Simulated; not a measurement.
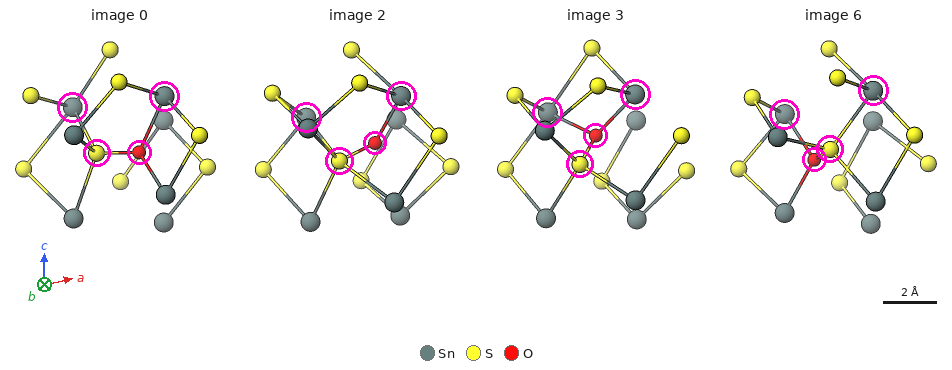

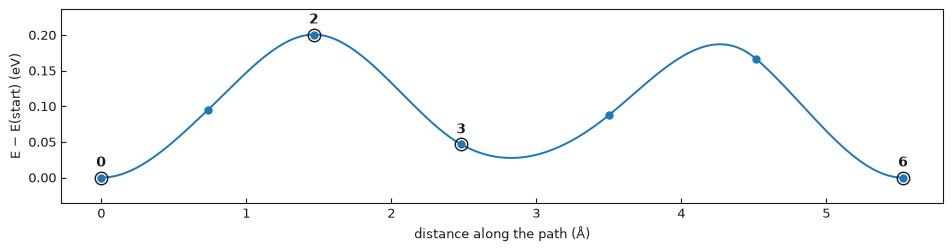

A nudged-elastic-band calculation for a defect cell of composition Sn8S8O (17 atoms in the cell). Images are numbered from 0 (start) to 6 (end). The picture is a ball-and-stick view of the atoms within 4.5 Å of the middle of the path, seen along the b axis. The atoms that move most are ringed. Bonds to atoms that aren't drawn are left out.

Level of theory: DFT PBE, scalar-relativistic, plane waves, PAW.

The input:
```yaml
crystal:
  lattice:
    - [2.0586661408, 5.9156693508, -4.1205921607]
    - [2.0586661408, 5.9156693508, 4.1205921607]
    - [8.2346645631, 0.0, 0.0]
  atoms:
    - { symbol: Sn, position: [0.2567896583, -0.0518974664, 0.4439492321] }
    - { symbol: Sn, position: [0.7652459748, 0.4894397854, 0.4332876574] }
    - { symbol: Sn, position: [0.2693928009, -0.0048449518, 0.9341473503] }
    - { symbol: Sn, position: [0.7668670914, 0.4770650068, 0.9367120912] }
    - { symbol: Sn, position: [0.2537255941, 0.504857357, 0.0400478716] }
    - { symbol: Sn, position: [0.7777247287, 0.9872393474, 0.0695999281] }
    - { symbol: Sn, position: [0.2494785937, 0.4905306721, 0.5808425161] }
    - { symbol: Sn, position: [0.7711740098, 0.9883862464, 0.5496281601] }
    - { symbol: S, position: [0.3846688303, 0.247624983, 0.3353947836] }
    - { symbol: S, position: [0.9702653657, 0.7263580644, 0.3264245671] }
    - { symbol: S, position: [0.46183145, 0.2404194097, 0.825271074] }
    - { symbol: S, position: [0.9624921635, 0.7202506532, 0.8227512623] }
    - { symbol: S, position: [0.0152746893, 0.2999835922, 0.1650914008] }
    - { symbol: S, position: [0.5208473912, 0.8040580062, 0.1752790805] }
    - { symbol: S, position: [0.0109322869, 0.2887449956, 0.6762042401] }
    - { symbol: S, position: [0.5123263886, 0.8030782104, 0.6600301792] }
    - { symbol: O, position: [0.6264993352, 0.155261009, 0.3001728225] }
basis:
  ecutwfc: 420
  xc_grid: 2
kpoints:
  mp_grid: { grid: [3, 3, 2], shift: [0.0, 0.0, 0.5] }
hamiltonian:
  xc: pbe
scf:
  occupations: { method: gaussian, width: 0.02 }
output:
  forces: true
neb:
  images: 5
  f_tol: 0.05
  max_iterations: 70
  order_check: false
  final_atoms:
    - { symbol: Sn, position: [0.1981025336, 0.0067896583, 0.4439492321] }
    - { symbol: Sn, position: [0.7394397854, 0.5152459748, 0.4332876574] }
    - { symbol: Sn, position: [0.2451550482, 0.0193928009, 0.9341473503] }
    - { symbol: Sn, position: [0.7270650068, 0.5168670914, 0.9367120912] }
    - { symbol: Sn, position: [0.2372393474, 0.5277247287, 0.0695999281] }
    - { symbol: Sn, position: [0.754857357, 1.0037255941, 0.0400478716] }
    - { symbol: Sn, position: [0.2383862464, 0.5211740098, 0.5496281601] }
    - { symbol: Sn, position: [0.7405306721, 0.9994785937, 0.5808425161] }
    - { symbol: S, position: [0.497624983, 0.1346688303, 0.3353947836] }
    - { symbol: S, position: [0.9763580644, 0.7202653657, 0.3264245671] }
    - { symbol: S, position: [0.4904194097, 0.21183145, 0.825271074] }
    - { symbol: S, position: [0.9702506532, 0.7124921635, 0.8227512623] }
    - { symbol: S, position: [0.0540580062, 0.2708473912, 0.1752790805] }
    - { symbol: S, position: [0.5499835922, 0.7652746893, 0.1650914008] }
    - { symbol: S, position: [0.0530782104, 0.2623263886, 0.6600301792] }
    - { symbol: S, position: [0.5387449956, 0.7609322869, 0.6762042401] }
    - { symbol: O, position: [0.405261009, 0.3764993352, 0.3001728225] }
```

Launched with:
```bash
dft run input.yaml --threads 4 --pin off --max-ram 10240MiB --backend cpu --events-out ev --progress --plain --runs-dir out
```

Read off the barrier and say what moves.

The two ends have the same energy, and the highest point, image 2, lies 0.201 eV above the start. The profile has 2 maxima (images 2, 5) with a dip at image 3 (+0.047 eV), so the process runs in steps. The path has more than one stage, and so few images may leave a stage unresolved. The O atom travels furthest, 1.82 Å from end to end, along [−1 1 0], on a path that bends up to 0.83 Å away from the straight line. It doesn't move alone: S (0.93 Å) moves with it. The band converged in 36 iterations. The largest component of the band force went from 270 to 0.047 eV/Å. The climbing image converged on the top of the path. Its curvatures weren't checked.

Limits of the set-up: the periodic images lie only 7.5 Å apart, so the values are limited by the cell's size.

Cost: 23 min on 4 threads of Oxide Virtual Turin-like Processor (Zen 5) (shared host), peak memory 2.7 GiB.
